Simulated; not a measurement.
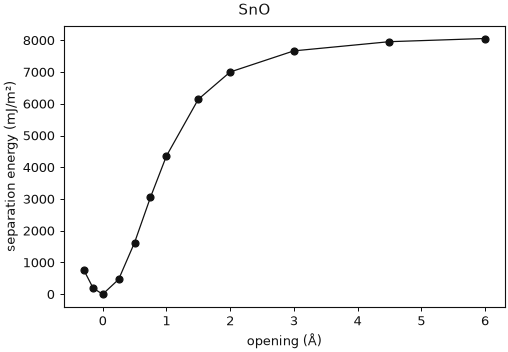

The figure shows the separation energy against opening for SnO, space group P4/nmm (No. 129).

The given structure:
```xyz
8
Lattice="-2.6924 2.6925 0.0000 -2.6924 -2.6925 0.0000 0.0000 0.0000 9.8755" Properties=species:S:1:pos:R:3 pbc="T T T"
Sn   -2.6924   -2.6921    6.6588
Sn   -2.6924    2.6921    1.7210
Sn   -2.6924   -0.0004    9.3021
Sn   -2.6924    0.0004    4.3643
O    -4.0387    1.3457    0.5738
O    -1.3462   -1.3457    5.5115
O    -1.3462    1.3457    0.5738
O    -4.0387   -1.3457    5.5115
```

Calculation: rigid opening of a crystal across a plane by lengthening cell vector c along the normal, one cut a cell, unrelaxed, by plane-wave density functional theory with PAW datasets, free energies less that of the undisturbed cell; scalar-relativistic. Level: r2SCAN, no spin polarisation.

wave cutoff 500 eV; k mesh 9×9×4; occupations Gaussian; smearing width 0.03 eV; k shift (0, 0, 0) (mesh steps); start relaxed; height of the cut 0 (fraction of cell vector c).

From this curve and the settings, what does the calculation give for the traction and gap on the k mesh at the same points?

The traction goes from −52 GPa at opening −0.30 Å to 0 GPa at 6.00 Å, not monotonically, with a high of 56 GPa at 0.75 Å. The gap on the k mesh is closed at 8 of the 12 points and is largest, 0.628 eV, at −0.30 Å.

```tsv
opening (Å)	traction (GPa)	gap on the k mesh (eV)
-0.30	-52	0.628
-0.15	-26	0.614
0.00	0	0.500
0.25	35	0.211
0.50	55	0.000
0.75	56	0.000
1.00	47	0.000
1.50	25	0.000
2.00	11	0.000
3.00	4	0.000
4.50	1	0.000
6.00	0	0.000
```

Keep in mind: gap closes along the scan on a mesh chosen for the insulator; narrow smearing for a metal; odd k mesh can miss points on the zone edge.

Timing: 12 of the runs behind this (r2SCAN single point; inputs of 8 atoms) took 12 to 43 s of wall time each (median 23 s), on 2 threads of AMD EPYC 9R45 (Zen 5). Launch command: `dft run input.yaml --threads 2 --pin off --max-ram 5120MiB --backend cpu --events-out ev --progress --plain --runs-dir out`. The hosts were shared with other jobs. The program was a development build.
